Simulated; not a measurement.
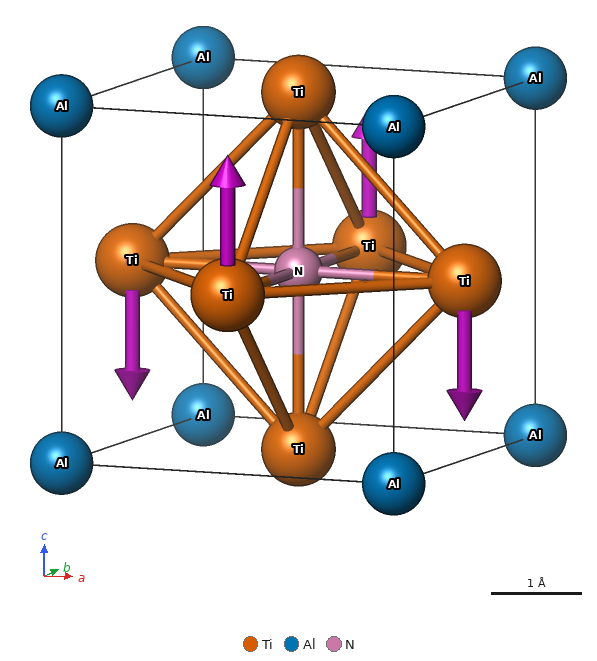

Lattice vibrations of a crystal of Ti3AlN relaxed at 15 GPa, space group Pm-3m (No. 221), at the zone centre. The optical levels lie at 211 (×3), 276 (×3), 300 (×3), 721 (×3) cm⁻¹. One mode is drawn. The purple arrows are the displacements of the atoms (eigenvector over the root of the mass), of arbitrary overall length and sign. The picture is a ball-and-stick view of the cell of the calculation, seen slightly off an axis.

These are results of DFT PBE, scalar-relativistic, plane waves, PAW, not measurements. (plane-wave cutoff 420 eV; k-point mesh 10 × 10 × 10; occupations fermi dirac; smearing width 0.15 eV; target pressure 15 GPa; no spin polarisation)

The frequencies depend somewhat on the k-mesh and the smearing.

Q: Which of these frequencies is the drawn mode's?

A: The level at 276 cm⁻¹. This is the T₂u mode (triply degenerate; one member of the set is drawn), optical level 2 of 4, counted from below, silent by symmetry (neither infrared- nor Raman-active). The Al and N atoms stay at rest; atoms of one kind move against one another, with no net shift of their sublattice.

Timing: the PBE phonon run behind this took 54 s (wall time) on 2 threads of Intel Xeon 6975P-C (Granite Rapids), with a peak memory of 1.7 GiB. Launch command: `dft run input.yaml --threads 2 --pin off --max-ram 7168MiB --backend cpu --events-out ev --progress --plain --runs-dir out`. The host was shared with other jobs. The program was a development build.
